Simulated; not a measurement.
# CdPS3: a relaxation

The task: find the equilibrium cell of CdPS3.

Program: an electronic-structure code. Level of theory: DFT PBE+D3(BJ), scalar-relativistic, plane waves, PAW. These are calculated values, not measurements.

**1. The starting structure**

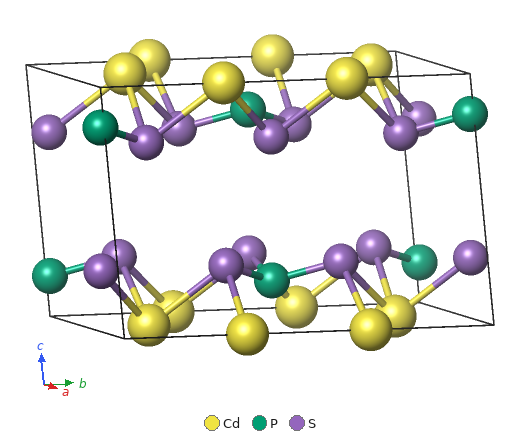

Start, viewed slightly off an axis; cadmium yellow, phosphorus teal, sulfur purple. Atoms on the faces are drawn again on the opposite ones. The cell drawn here is the conventional one.

As a file:

```cif
data_structure
_symmetry_space_group_name_H-M 'P 1'
_symmetry_Int_Tables_number 1
_cell_length_a 6.2534
_cell_length_b 6.2534
_cell_length_c 7.0848
_cell_angle_alpha 98.186
_cell_angle_beta 98.186
_cell_angle_gamma 119.998
_cell_volume 230.00
loop_
_atom_site_label
_atom_site_type_symbol
_atom_site_fract_x
_atom_site_fract_y
_atom_site_fract_z
_atom_site_occupancy
Cd1 Cd 0.33301 0.66699 0.00000 1
Cd2 Cd 0.66699 0.33301 0.00000 1
P1 P 0.05312 0.05312 0.16478 1
P2 P 0.94688 0.94688 0.83522 1
S1 S 0.39090 0.08003 0.24892 1
S2 S 0.91997 0.60910 0.75108 1
S3 S 0.23150 0.23150 0.75239 1
S4 S 0.76850 0.76850 0.24761 1
S5 S 0.60910 0.91997 0.75108 1
S6 S 0.08003 0.39090 0.24892 1
```

The structure comes from the Materials Project (structure only).

**2. A first look at the start**

Contents of input.yaml:

```yaml
crystal:
  lattice:
    - [3.1267805114, -5.4155216988, 0.0]
    - [3.1267805114, 5.4155216988, 0.0]
    - [-2.0175180638, 0.0, 6.7914666401]
  atoms:
    - { symbol: Cd, position: [0.33301268, 0.66698732, 0.0] }
    - { symbol: Cd, position: [0.66698732, 0.33301268, 0.0] }
    - { symbol: P, position: [0.05312174, 0.05312174, 0.1647807] }
    - { symbol: P, position: [0.94687826, 0.94687826, 0.8352193] }
    - { symbol: S, position: [0.39090417, 0.08003226, 0.24892263] }
    - { symbol: S, position: [0.91996774, 0.60909583, 0.75107737] }
    - { symbol: S, position: [0.23149895, 0.23149895, 0.75238779] }
    - { symbol: S, position: [0.76850105, 0.76850105, 0.24761221] }
    - { symbol: S, position: [0.60909583, 0.91996774, 0.75107737] }
    - { symbol: S, position: [0.08003226, 0.39090417, 0.24892263] }
basis:
  ecutwfc: 420
kpoints:
  mp_grid: { grid: [4, 4, 4] }
hamiltonian:
  xc: pbe
  dispersion: d3bj
scf:
  occupations: { method: gaussian, width: 0.1 }
output:
  forces: true
  stress: true
  eigenvalues: true
```

Launch:

```console
$ dft run input.yaml --threads 2 --pin off --max-ram 5120MiB --backend cpu --events-out ev --progress --plain --runs-dir out
```

Standard output (excerpt; [...] marks lines left out):

```text
Warning: RAYON_NUM_THREADS=2 ignored (pool sized by the plan → 2); use --threads N
[...]
Pseudopotentials: kind: paw
Pseudopotential: Cd, paw, valence charge 20, recommended cutoff 420 eV (normal), Cd.paw
Pseudopotential: P, paw, valence charge 5, recommended cutoff 420 eV (normal), P.paw
Pseudopotential: S, paw, valence charge 6, recommended cutoff 420 eV (normal), S.paw
Functional definition: PBE
[...]
Crystal: 10 atoms, lattice volume = 230.002 Å³
Basis set: ecut = 420 eV, 4511 PW (Γ), exchange–correlation on 90×90×96 points (8 copies of the dense FFT grid, shifted against one another)
Bands: 53, of which v1, the nominal top of the filled ones, is band 43 counted from 1 (42 counted from 0)
Symmetry: 4 space group operations
Space group: C2/m (ITA 12), of the structure as read, at distance tolerance 6.1e-5 Å
k-points: 24 of 64
[...]
SCF iter   1: F=—  HF=-23439.747576 eV  |F-HF|=—  |Δ(HF+E_count)|=         —  Δρ=1.10e-3  dr2=3.81e-3  ethr=1.77e-3  ⟨swp⟩=9.5  Hψ=6204  notcnv=0
[...]
SCF iter   7: F=-23439.746643 eV  HF=-23439.746643 eV  |F-HF|=4.34e-9  |Δ(HF+E_count)|=   1.63e-8  Δρ=1.77e-6  dr2=1.04e-8  ethr=1.16e-10  ⟨swp⟩=10.8  Hψ=5841  notcnv=0
[...]
SCF converged after 7 iterations
Free energy (F): -23439.746643 eV
[...]
E sigma→0 (E₀):  -23439.746643 eV
Fermi energy:    6.390951 eV
[...]
--- Forces (eV/Å), atoms counted from 1 ---
  atom   1  Cd     0.00000000     0.00364101    -0.00000000
  atom   2  Cd    -0.00000000    -0.00364101     0.00000000
  atom   3  P     -0.00402754    -0.00000000    -0.16130433
  atom   4  P      0.00402754     0.00000000     0.16130433
  atom   5  S      0.16476932    -0.29114798     0.14292018
  atom   6  S     -0.16476932    -0.29114798    -0.14292018
  atom   7  S      0.32913414     0.00000000    -0.13068295
  atom   8  S     -0.32913414    -0.00000000     0.13068295
[...]
--- Stress (GPa, compression-positive) ---
        0.025926      -0.000000       0.003186
       -0.000000       0.047021      -0.000000
        0.003186      -0.000000      -0.370139
  P = ⅓ Tr σ = -0.0991 GPa (-0.991 kbar)
--- Band table (eV; the first three rows and the last of 24) ---
[...]
```

It took 6.3 s on 2 threads of Arm Neoverse V2, shared host; peak memory 0.62 GiB.

From the probe: pressure -0.1 GPa, largest force 0.36 eV/Å, gap on this mesh 1.84 eV. By this gap the next run takes a mesh of 6×6×4 and a smearing of 0.02 eV.

(Part 1 of 2 ends here.)
